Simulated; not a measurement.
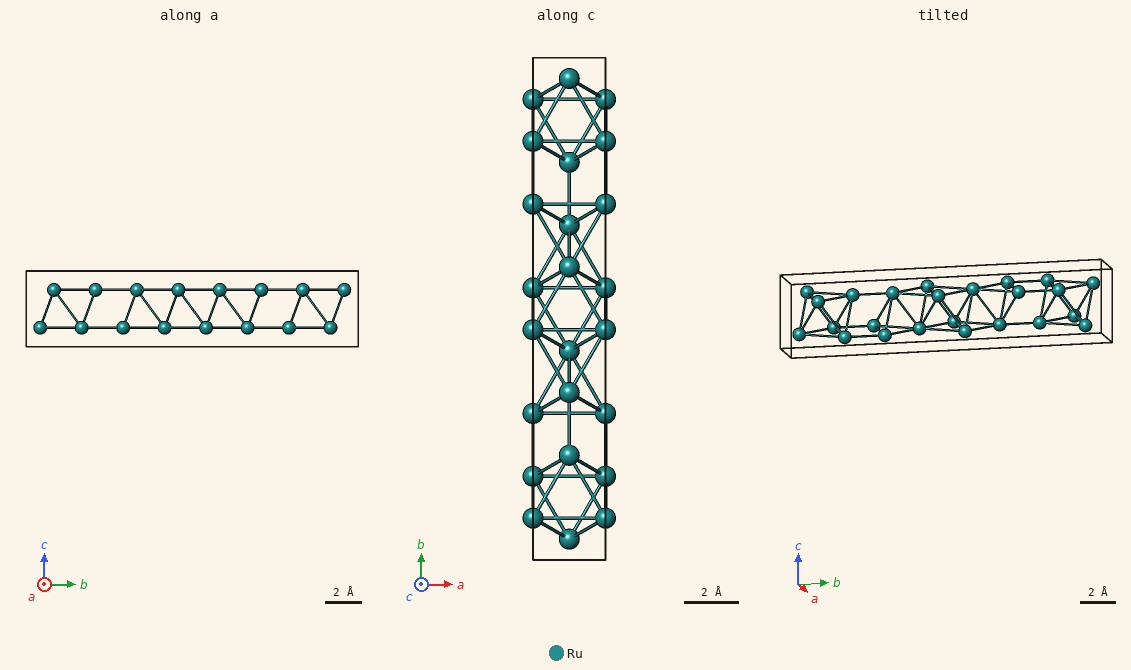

This ball-and-stick model is shown along the a axis, along the c axis and slightly off an axis. The edges of the conventional unit cell are marked.

Treated as bonds: Ru–Ru up to 2.81 Å (cut-off distances).

### How many atoms does the cell contain?

16 (ruthenium), counting shared atoms by their share.

### State the lattice type.

Base-centred orthorhombic.

### Space group?

Cmcm (No. 63), with Ru on 4c, Ru on 4c, Ru on 4c and Ru on 4c.

### Describe the bonded network.

The bonds build a three-dimensional framework.

The cell started as a structure as deposited in the Crystallography Open Database. The cell was then strained or its atoms displaced on purpose. It was the input of a calculation with the program.

At this level of theory the run's own cell isn't at rest (compressed, at 5 GPa and force components up to 2.4 eV/Å), so its distances can differ from those at equilibrium, the more so the softer the solid.

Time and hardware: the PBE single point behind this (8 atoms in its input) needed 65 s of wall time on 2 threads of Intel Xeon Platinum 8488C (Sapphire Rapids), with a peak memory of 2.9 GiB. The host was shared with other jobs. The program was a development build.
